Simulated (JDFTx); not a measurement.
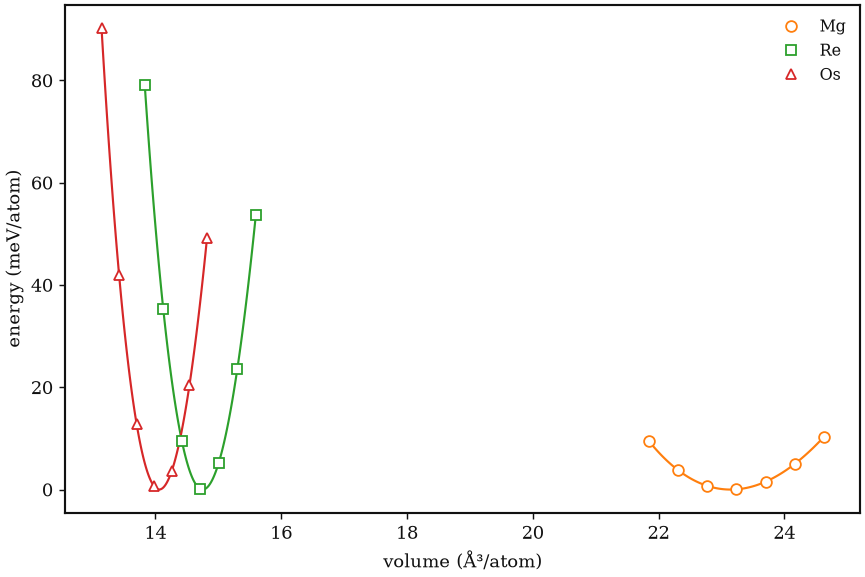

The figure shows the energy against volume, with one curve for each element, for Mg, Os and Re (all in space group P6_3/mmc (No. 194)).

Method: plane-wave DFT, no spin polarisation; energies at scaled volumes of the given cell, shape and fractions fixed, counted from the fit's minimum, third-order Birch-Murnaghan fit (JDFTx 1.7.0 (patched build)). Level: r2SCAN.

k mesh 6×6×3; occupations Fermi–Dirac; smearing width 0.05 eV; potentials SG15 PBE 1.2; wave cutoff 1088 eV; density cutoff 8708 eV.

The numbers behind the figure:

Mg:
| volume (Å³/atom) | energy (meV/atom) |
| --- | --- |
| 21.84 | 9.55 |
| 22.31 | 3.82 |
| 22.77 | 0.73 |
| 23.24 | 0.06 |
| 23.70 | 1.53 |
| 24.17 | 5.00 |
| 24.63 | 10.32 |

Re:
| volume (Å³/atom) | energy (meV/atom) |
| --- | --- |
| 13.83 | 79.02 |
| 14.13 | 35.21 |
| 14.42 | 9.55 |
| 14.71 | 0.17 |
| 15.01 | 5.25 |
| 15.30 | 23.60 |
| 15.60 | 53.69 |

Os:
| volume (Å³/atom) | energy (meV/atom) |
| --- | --- |
| 13.14 | 90.29 |
| 13.42 | 41.92 |
| 13.70 | 12.73 |
| 13.98 | 0.60 |
| 14.26 | 3.69 |
| 14.54 | 20.40 |
| 14.82 | 49.24 |

Caveats: coarse k mesh; metagga forces on grid; shape and atomic fractions are frozen while scaling, which makes layered, chain and framework solids too stiff.
